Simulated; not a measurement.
## Run report: CoO, single-point calculation (part 2 of 2)

CoO (P6₃mc, 8 atoms in the cell); DFT PBE+U, scalar-relativistic, plane waves, PAW, PAW set soft_1, Ueff = 3.32 eV on Co d, spin-polarised; cutoff 520 eV, 9×9×4 k-mesh, Gaussian smearing of 0.05 eV, collinear spins. The structure derives from a Materials Project entry.

Geometry of the input (Å; fractional positions):
```
3.2861  0.0000  0.0000
-1.6430  2.8458  0.0000
0.0000  0.0000  10.5923
Co 0.0000  0.0000  0.0003
Co 0.0000  0.0000  0.5003
Co 0.3333  0.6667  0.2503
Co 0.3333  0.6667  0.7503
O  0.0000  0.0000  0.1872
O  0.0000  0.0000  0.6872
O  0.3333  0.6667  0.4372
O  0.3333  0.6667  0.9372
```

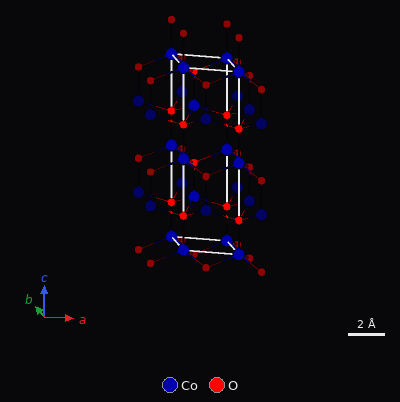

**Figure 1.** The structure (ball-and-stick view of the cell of the calculation, seen slightly off an axis; neighbours outside the cell are drawn fainter).

The program's output, continued
```
SCF iter   1: F=—  HF=-22770.796665 eV  |F-HF|=—  |Δ(HF+E_count)|=         —  Δρ=2.20e-1 (↑2.20e-1 ↓2.20e-1)  dr2=1.19e2  dr2_m=9.82e0  M=0.000 μB ∫|m|=6.038 μB  β_m=0.30  ethr=3.10e-3  ⟨swp⟩=5.5  Hψ=18417  notcnv=0  defer=9
preconditioner: auto → Kerker (q_TF=auto, 2.695 Å⁻¹)  [metal: Δε(μ)=0.022 eV  Ē_g=11.427 eV  σ=0.050 eV  W_gap=0.24  n_scr=38 (ndim 8)  ℏωp=28.9 eV  f_vac=0.000  D(μ)=7.86/eV (n_scr^D=78)]
spin=Collinear: Kerker preconditioning applied to the charge; magnetization (m = ρ↑ − ρ↓) channel mixes plain (no charge-response kernel on spin).
SCF iter   2: F=—  HF=-22762.027505 eV  |F-HF|=—  |Δ(HF+E_count)|=    8.77e0  Δρ=6.59e-2 (↑6.59e-2 ↓6.59e-2)  dr2=5.71e0  dr2_m=1.88e0  M=0.000 μB ∫|m|=10.815 μB  β_m=1.00  ethr=3.10e-3  ⟨swp⟩=3.2  Hψ=12308  notcnv=0  defer=876
SCF iter   3: F=—  HF=-22762.150998 eV  |F-HF|=—  |Δ(HF+E_count)|=   1.23e-1  Δρ=3.05e-2 (↑3.05e-2 ↓3.05e-2)  dr2=2.32e0  dr2_m=5.80e-2  M=-0.000 μB ∫|m|=10.906 μB  β_m=1.00  ethr=3.10e-3  ⟨swp⟩=4.1  Hψ=11304  notcnv=0  defer=772
SCF iter   4: F=—  HF=-22764.546989 eV  |F-HF|=—  |Δ(HF+E_count)|=    2.40e0  Δρ=3.57e-2 (↑3.57e-2 ↓3.57e-2)  dr2=3.28e0  dr2_m=3.22e-2  M=0.000 μB ∫|m|=10.695 μB  β_m=0.30  ethr=2.52e-3  ⟨swp⟩=3.0  Hψ=9456  notcnv=0  defer=772
Mixer restart at iter 4: flushing history
spin-set hold released at iteration 4 (site moments contracting): the magnetisation degrees of freedom join the quasi-Newton model from the next iteration; the mixer history was flushed
SCF iter   5: F=—  HF=-22764.853130 eV  |F-HF|=—  |Δ(HF+E_count)|=   3.06e-1  Δρ=1.27e-2 (↑1.27e-2 ↓1.27e-2)  dr2=2.04e-1  dr2_m=5.25e-2  M=0.000 μB ∫|m|=11.103 μB  β_m=0.38  ethr=2.52e-3  ⟨swp⟩=3.1  Hψ=8780  notcnv=0  defer=752
SCF iter   6: F=—  HF=-22765.774189 eV  |F-HF|=—  |Δ(HF+E_count)|=   9.21e-1  Δρ=1.13e-2 (↑1.13e-2 ↓1.13e-2)  dr2=1.91e-1  dr2_m=5.87e-2  M=0.000 μB ∫|m|=11.210 μB  β_m=0.59  ethr=2.22e-4  ⟨swp⟩=2.0  Hψ=5258  notcnv=0  defer=746
SCF iter   7: F=—  HF=-22766.482054 eV  |F-HF|=—  |Δ(HF+E_count)|=   7.08e-1  Δρ=4.96e-3 (↑4.96e-3 ↓4.95e-3)  dr2=4.82e-2  dr2_m=6.12e-3  M=0.000 μB ∫|m|=11.316 μB  β_m=0.63  ethr=2.08e-4  ⟨swp⟩=2.5  Hψ=9140  notcnv=0  defer=744
SCF iter   8: F=—  HF=-22766.485590 eV  |F-HF|=—  |Δ(HF+E_count)|=   3.54e-3  Δρ=1.61e-3 (↑1.61e-3 ↓1.60e-3)  dr2=5.83e-3  dr2_m=1.11e-3  M=0.000 μB ∫|m|=11.322 μB  β_m=0.81  ethr=5.24e-5  ⟨swp⟩=2.0  Hψ=7552  notcnv=0  defer=744
SCF iter   9: F=—  HF=-22766.490037 eV  |F-HF|=—  |Δ(HF+E_count)|=   4.45e-3  Δρ=7.71e-4 (↑7.71e-4 ↓7.65e-4)  dr2=1.74e-3  dr2_m=5.61e-5  M=0.000 μB ∫|m|=11.311 μB  β_m=0.91  ethr=6.34e-6  ⟨swp⟩=2.0  Hψ=7456  notcnv=0  defer=744
SCF iter  10: F=—  HF=-22766.490377 eV  |F-HF|=—  |Δ(HF+E_count)|=   3.40e-4  Δρ=2.17e-4 (↑2.04e-4 ↓2.17e-4)  dr2=2.02e-4  dr2_m=4.50e-6  M=0.000 μB ∫|m|=11.313 μB  β_m=0.95  ethr=1.90e-6  ⟨swp⟩=2.0  Hψ=6465  notcnv=0  defer=744
SCF iter  11: F=—  HF=-22766.490540 eV  |F-HF|=—  |Δ(HF+E_count)|=   1.63e-4  Δρ=1.04e-4 (↑1.04e-4 ↓8.99e-5)  dr2=3.17e-5  dr2_m=4.39e-7  M=0.000 μB ∫|m|=11.314 μB  β_m=0.98  ethr=2.20e-7  ⟨swp⟩=2.0  Hψ=6824  notcnv=0  defer=744
SCF iter  12: F=—  HF=-22766.490578 eV  |F-HF|=—  |Δ(HF+E_count)|=   3.76e-5  Δρ=1.14e-4 (↑1.14e-4 ↓1.05e-4)  dr2=2.77e-5  dr2_m=3.48e-7  M=0.000 μB ∫|m|=11.314 μB  β_m=0.72  ethr=3.44e-8  ⟨swp⟩=2.0  Hψ=8347  notcnv=0  defer=744
SCF iter  13: F=—  HF=-22766.490569 eV  |F-HF|=—  |Δ(HF+E_count)|=   8.20e-6  Δρ=1.84e-5 (↑1.82e-5 ↓1.84e-5)  dr2=9.23e-7  dr2_m=4.53e-8  M=0.000 μB ∫|m|=11.314 μB  β_m=0.86  ethr=3.01e-8  ⟨swp⟩=2.0  Hψ=7942  notcnv=0  defer=744
SCF iter  14: F=—  HF=-22766.490570 eV  |F-HF|=—  |Δ(HF+E_count)|=   9.47e-7  Δρ=8.16e-6 (↑8.16e-6 ↓8.16e-6)  dr2=2.11e-7  dr2_m=8.93e-9  M=0.000 μB ∫|m|=11.315 μB  β_m=0.93  ethr=1.00e-9  ⟨swp⟩=2.0  Hψ=6790  notcnv=0  defer=744
SCF iter  15: F=-22766.490570 eV  HF=-22766.490570 eV  |F-HF|=1.04e-8  |Δ(HF+E_count)|=   1.97e-7  Δρ=2.35e-6 (↑2.35e-6 ↓1.89e-6)  dr2=1.02e-8  dr2_m=1.43e-9  M=0.000 μB ∫|m|=11.315 μB  ethr=1.09e-10  ⟨swp⟩=13.0  Hψ=36677  notcnv=0
SCF 1 converged in 15 iterations: F = -22766.490570 eV  dr2 = 1.02e-8
  greatest PAW one-centre occupation: 1.003 electrons in one spin orbital (limit 2), on the Co atom at site 1 (counted from 0), in its partial waves of l = 1
Symmetry: 6 space group operations
k-points: 59 of 324 (time reversal used)
Initial density: read from a saved state, or passed on in memory by an earlier SCF of this step, an earlier step, the calling program or the single point that the run made first
Starting moments: Σ|m| = 10.68 μB on 4 of 8 sites; this step starts from the density that it was given
Initial wavefunctions: those read from a saved state, or passed on in memory by an earlier step or the calling program
iter 1 solved again at ethr=1.10e-11 eV; its pass at ethr=1.09e-6 eV (dr2=1.02e-8 eV) is discarded
SCF iter   1: F=—  HF=-22766.490570 eV  |F-HF|=—  |Δ(HF+E_count)|=         —  Δρ=2.35e-6 (↑2.35e-6 ↓1.89e-6)  dr2=1.02e-8  dr2_m=1.43e-9  M=0.000 μB ∫|m|=11.315 μB  ethr=1.10e-11  ⟨swp⟩=1.0  Hψ=28411  notcnv=0
preconditioner: auto → Resta (q_TF=auto, 2.695 Å⁻¹)  ε∞=7.1  [insulator: Δε(μ)=1.120 eV  Ē_g=11.696 eV  σ=0.050 eV  W_gap=1.00  n_scr=38 (ndim 8)  ℏωp=28.9 eV  f_vac=0.075  D(μ)=0.00/eV (n_scr^D=0)  ε∞_Penn≈7.1]
spin=Collinear: Resta preconditioning applied to the charge; magnetization (m = ρ↑ − ρ↓) channel mixes plain (no charge-response kernel on spin).
SCF iter   2: F=—  HF=-22766.473643 eV  |F-HF|=—  |Δ(HF+E_count)|=   1.69e-2  Δρ=9.56e-4 (↑9.56e-4 ↓9.55e-4)  dr2=1.96e-3  dr2_m=1.32e-4  M=0.000 μB ∫|m|=11.309 μB  ethr=1.09e-6  ⟨swp⟩=1.0  Hψ=26191  notcnv=0
SCF iter   3: F=—  HF=-22766.490648 eV  |F-HF|=—  |Δ(HF+E_count)|=   1.70e-2  Δρ=4.37e-4 (↑4.36e-4 ↓4.37e-4)  dr2=4.41e-4  dr2_m=1.25e-5  M=0.000 μB ∫|m|=11.313 μB  ethr=1.09e-6  ⟨swp⟩=1.1  Hψ=20233  notcnv=0
SCF iter   4: F=—  HF=-22766.490564 eV  |F-HF|=—  |Δ(HF+E_count)|=   8.47e-5  Δρ=2.50e-5 (↑2.50e-5 ↓2.50e-5)  dr2=1.06e-6  dr2_m=1.06e-7  M=0.000 μB ∫|m|=11.315 μB  ethr=6.80e-7  ⟨swp⟩=1.0  Hψ=15104  notcnv=0
an SCF along what the orbitals of the run's state read of its open shells (or to have them read: on a GPU, or by another smearing), with 6 of the crystal's symmetry operations given up (59 k-points in place of 43), reached no lower state that the run goes on to. This is no proof of a minimum
SCF converged after 15 iterations
Magnetization: 0.0000 μB (46.0000 up, 46.0000 down)
Absolute magnetization: 11.3002 μB (∫|ρ↑−ρ↓|, with the PAW one-centre terms)
Spin contamination: 5.8865 ħ² per cell (⟨S²⟩ above its minimum at these occupations)
Per-site moments (μB) at R_I (Å): [(-2.4266767771890874, 0.8169673257610863), (-2.4266767771890883, 0.8169673257610868), (2.4266749682436606, 0.8169664785499825), (2.42667496824366, 0.8169664785499822), (0.09278813836453215, 0.8169673257610863), (0.0927881383645328, 0.8169673257610868), (-0.09278698419296426, 0.8169664785499825), (-0.09278698419296447, 0.8169664785499822)]
Free energy (F): -22766.490570 eV
Harris-Foulkes:  -22766.490570 eV  (|F-HF|=1.04e-8)
Internal energy: -22766.490570 eV  (E = F + TS)
E sigma→0 (E₀):  -22766.490570 eV
Fermi energy:    9.646894 eV
--- Per-component energies (eV) ---
  E_band       = -1613.709770
  E_kinetic    = 1812.558848
  E_local      = -15236.338711  (includes V_loc(G=0)·N_el)
  E_nonlocal   = 1972.949358
  E_hartree    = 6554.384462
  E_xc         = -640.221672
  E_vxc        = -819.626649  (∫ρ·V_xc dr)
  E_hubbard    = 2.364074  (on-site DFT+U / exact-exchange correction)
  E_vhub       = -43.762902  (the Hubbard potential's part of the band-sum identity)
  E_paw        = -6950.893341  (= ΣΔE_a)
  E_vpaw       = -2408.257965  (= ΣTr[D̂ρ^β])
  E_aug_tail   = 0.000592  (compensation charges beyond the density's cutoff)
  E_ewald      = -10281.294179
  E_smearing   = -0.000000  (= −TS)
  E_closure    = -0.000000  (closes the sum)
  Σ components = -22766.490570   (vs F -22766.490570, Δ=0.00e0)
--- Forces (eV/Å), atoms counted from 1 ---
  atom   1  Co     0.00000000     0.00000000     0.00020783
  atom   2  Co     0.00000000     0.00000000     0.00020783
  atom   3  Co    -0.00000000    -0.00000000     0.00020198
  atom   4  Co    -0.00000000    -0.00000000     0.00020198
  atom   5  O      0.00000000     0.00000000    -0.00021808
  atom   6  O      0.00000000     0.00000000    -0.00021808
  atom   7  O      0.00000000    -0.00000000    -0.00019657
  atom   8  O      0.00000000    -0.00000000    -0.00019657
  max |Σ_I F_I| component: 9.69e-6 eV/Å
--- Stress (GPa, compression-positive) ---
        0.027499      -0.000000      -0.000000
       -0.000000       0.027499      -0.000000
        0.000000       0.000000       0.029270
  P = ⅓ Tr σ = 0.0281 GPa (0.281 kbar)
--- Band table (eV; the first three rows and the last of 86) ---
  k-point 0 ↑: bands = ["-86.9533", "-86.9532", "-83.8121", "-83.8120", "-50.2692", "-50.2692", "-50.1993", "-50.1993", "-50.1993", "-50.1993", "-47.1786", "-47.1786", "-47.1395", "-47.1395", "-47.1395", "-47.1395", "-9.0840", "-8.8719", "-8.6934", "-8.4787", "3.0708", "3.3980", "3.3980", "3.4151", "3.4151", "3.5302", "4.1340", "4.4954", "5.3624", "5.3624", "5.4498", "5.4498", "6.3083", "6.3083", "6.5103", "6.5103", "7.5059", "7.5059", "7.5542", "7.6297", "7.6297", "7.8227", "8.9960", "8.9960", "9.0863", "9.0863", "10.2060", "11.9552", "12.5405", "12.5560", "13.0535", "13.0535", "13.1191", "13.1191", "13.3731", "15.2699", "17.2789", "19.7414", "20.0877", "22.9579", "22.9579", "22.9951"]
  k-point 1 ↑: bands = ["-86.9533", "-86.9533", "-83.8121", "-83.8120", "-50.2692", "-50.2692", "-50.1993", "-50.1993", "-50.1993", "-50.1993", "-47.1786", "-47.1786", "-47.1395", "-47.1395", "-47.1395", "-47.1395", "-9.0633", "-8.9247", "-8.6402", "-8.4998", "3.1174", "3.4005", "3.4005", "3.4125", "3.4125", "3.4255", "4.2289", "4.4676", "5.3739", "5.3739", "5.4353", "5.4353", "6.3376", "6.3376", "6.4798", "6.4798", "7.5262", "7.5262", "7.5741", "7.6134", "7.6134", "7.7583", "9.0091", "9.0091", "9.0730", "9.0730", "10.4135", "11.5608", "12.5639", "12.5835", "13.0633", "13.0633", "13.1097", "13.1097", "13.7257", "14.9868", "17.5590", "18.9646", "21.0131", "22.9485", "22.9485", "22.9793"]
  k-point 2 ↑: bands = ["-86.9533", "-86.9533", "-83.8121", "-83.8121", "-50.2692", "-50.2692", "-50.1993", "-50.1993", "-50.1993", "-50.1993", "-47.1786", "-47.1786", "-47.1395", "-47.1395", "-47.1395", "-47.1395", "-9.0052", "-9.0052", "-8.5588", "-8.5588", "3.2483", "3.2483", "3.4065", "3.4065", "3.4065", "3.4065", "4.3760", "4.3760", "5.4031", "5.4031", "5.4031", "5.4031", "6.4081", "6.4081", "6.4081", "6.4081", "7.5718", "7.5718", "7.5718", "7.5718", "7.6449", "7.6449", "9.0410", "9.0410", "9.0410", "9.0410", "10.9297", "10.9297", "12.5817", "12.5817", "13.0867", "13.0867", "13.0867", "13.0867", "14.3798", "14.3798", "18.1813", "18.1813", "22.1929", "22.1929", "22.9527", "22.9527"]
  k-point 42 ↓: bands = ["-86.9526", "-86.9526", "-83.8113", "-83.8113", "-50.2681", "-50.2681", "-50.2073", "-50.2073", "-50.2059", "-50.2059", "-47.1772", "-47.1772", "-47.1492", "-47.1492", "-47.1472", "-47.1472", "-8.5092", "-8.5092", "-8.2662", "-8.2662", "3.6705", "3.6705", "3.8914", "3.8914", "4.1011", "4.1011", "4.5379", "4.5379", "4.6349", "4.6349", "5.0215", "5.0215", "5.2638", "5.2638", "6.2840", "6.2840", "6.7092", "6.7092", "7.2029", "7.2029", "7.2662", "7.2662", "8.2657", "8.2657", "8.5873", "8.5873", "11.2000", "11.2000", "12.0117", "12.0117", "12.2500", "12.2500", "16.9050", "16.9050", "17.3687", "17.3687", "17.8816", "17.8816", "17.9097", "17.9097", "19.4431", "19.4431"]
Occupation matrices written to [file]
--- Löwdin populations: 8 sites ---
  site symbol       q [e]    m [muB]
     0     Co     15.7897    -2.6485
     1     Co     15.7897    -2.6485
     2     Co     15.7897     2.6485
     3     Co     15.7897     2.6485
     4      O      7.0696     0.1339
     5      O      7.0696     0.1339
     6      O      7.0696    -0.1339
     7      O      7.0696    -0.1339
  spilling = 0.006119 (of n_electrons = 92.000000)
```

File populations.tsv
```
# site	symbol	l	j	q_up	q_dn
# orbitals = lowdin
# n_electrons = 92.000000
# spilling = 0.006119
# projection_atom_Co: [Ne] 3s2 3p6 3d7 4s2
# projection_atom_O: [He] 2s2 2p4
0	Co	0_3S	-	0.999688	0.999643
0	Co	0_4S	-	0.233184	0.251186
0	Co	1_3P	-	2.998353	2.998933
0	Co	2_3D	-	2.339363	4.969347
1	Co	0_3S	-	0.999688	0.999643
1	Co	0_4S	-	0.233184	0.251186
1	Co	1_3P	-	2.998353	2.998933
1	Co	2_3D	-	2.339363	4.969347
2	Co	0_3S	-	0.999643	0.999688
2	Co	0_4S	-	0.251186	0.233184
2	Co	1_3P	-	2.998933	2.998353
2	Co	2_3D	-	4.969347	2.339366
3	Co	0_3S	-	0.999643	0.999688
3	Co	0_4S	-	0.251186	0.233184
3	Co	1_3P	-	2.998933	2.998353
3	Co	2_3D	-	4.969347	2.339366
4	O	0_2S	-	0.925918	0.910978
4	O	1_2P	-	2.675800	2.556870
5	O	0_2S	-	0.925918	0.910978
5	O	1_2P	-	2.675800	2.556870
6	O	0_2S	-	0.910978	0.925918
6	O	1_2P	-	2.556872	2.675801
7	O	0_2S	-	0.910978	0.925918
7	O	1_2P	-	2.556872	2.675801
```

Summary

```tsv
quantity	value
outcome	converged
space group (tolerance 0.01 Å)	P6₃mc (186)
electrons treated	92
free energy	−22766.4906 eV
Fermi energy	9.647 eV
gap on the k-point mesh	1.12 eV
net moment of the cell	0.00 μB
integrated absolute moment	11.30 μB
pressure	0.03 GPa
largest force (length of the vector)	under 0.001 eV/Å
hardware	4 threads of AMD EPYC (Zen 3), 32 GiB of memory available, shared host
wall time	86 s (CPU time 5.6 min)
peak memory	2.6 GiB
```

Remarks

The electronic state found may not be the lowest one.
